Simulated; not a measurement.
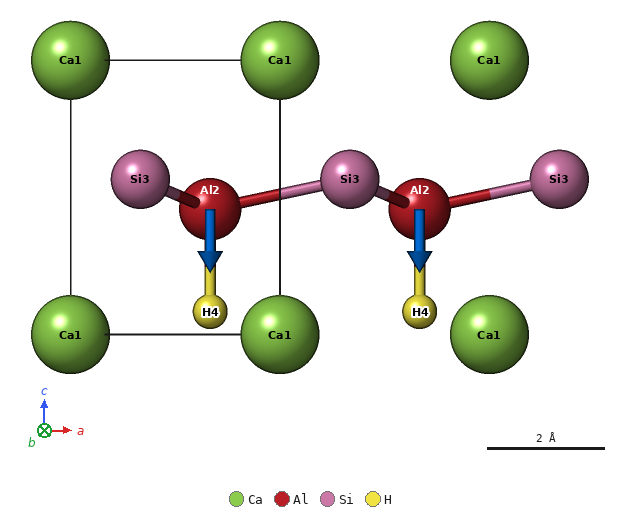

Solid CaAlSiH (P3m1): the whole Al sublattice is shifted rigidly, towards the nearest copy of atom 4 (H) at 1.754 Å, all else fixed. The picture shows the reference cell. The blue arrows give the direction of positive displacement. Style: ball-and-stick. Shown: the cell of the calculation, repeated 2 × 2 × 1 with one cell outlined, along the b axis.

Computed with an electronic-structure code, DFT PBEsol, scalar-relativistic, plane waves, PAW. (plane-wave cutoff 420 eV; k-point mesh 9 × 9 × 8; occupations gaussian; smearing width 0.03 eV; no spin polarisation). Energies (free energies at the smearing named) are counted from the cell as listed in its source, which wasn't relaxed.

Input
```yaml
crystal:
  lattice:
    - [4.1432802295, 0.0, 0.0]
    - [-2.0716401148, 3.5881859337, 0.0]
    - [0.0, 0.0, 4.698226]
  atoms:
    - { symbol: Ca, position: [1.0, 0.0, 0.999921] }
    - { symbol: Al, position: [0.6666666667, 0.3333333333, 0.457112] }
    - { symbol: Si, position: [0.3333333333, 0.6666666667, 0.565892] }
    - { symbol: H, position: [0.6666666667, 0.3333333333, 0.083775] }
basis:
  ecutwfc: 420
kpoints:
  mp_grid: { grid: [9, 9, 8] }
hamiltonian:
  xc: pbesol
scf:
  occupations: { method: gaussian, width: 0.03 }
output:
  forces: true
  stress: true
  eigenvalues: true
```

> Give the energy at each point (the displacement: −0.1000, −0.0750, −0.0500, −0.0250, 0.0000, 0.0250, 0.0500, 0.0750, 0.0875, 0.1000 Å).

| displacement (Å) | ΔE (meV/cell) |
| --- | --- |
| −0.1000 | 25.8 |
| −0.0750 | 14.2 |
| −0.0500 | 5.7 |
| −0.0250 | 0.8 |
| 0.0000 | 0.0 |
| 0.0250 | 3.8 |
| 0.0500 | 12.8 |
| 0.0750 | 27.7 |
| 0.0875 | 37.5 |
| 0.1000 | 49.0 |

Of the computed points the lowest is at the displacement 0.00 Å, 0.0 meV/cell. The end points stand at 25.8 meV/cell (−0.10 Å) and 49.0 meV/cell (0.10 Å). A fit over the points gives a curvature at zero of about 7.4 eV/Å² per cell. The well is lopsided: at ±0.1000 Å the energy is 1.9 times higher on the positive side. At the highest point the shortest interatomic distance is 1.65 Å, against 1.75 Å in the reference. The distortion keeps the space group P3m1.

As a plot:

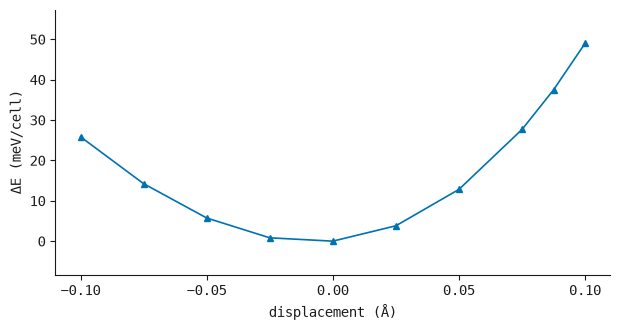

Run times: 10 of the runs behind this (PBEsol single point; inputs of 4 atoms) took 7.1 to 8.2 s of wall time each (median 7.7 s), on one thread (processor not recorded). The program was a development build.
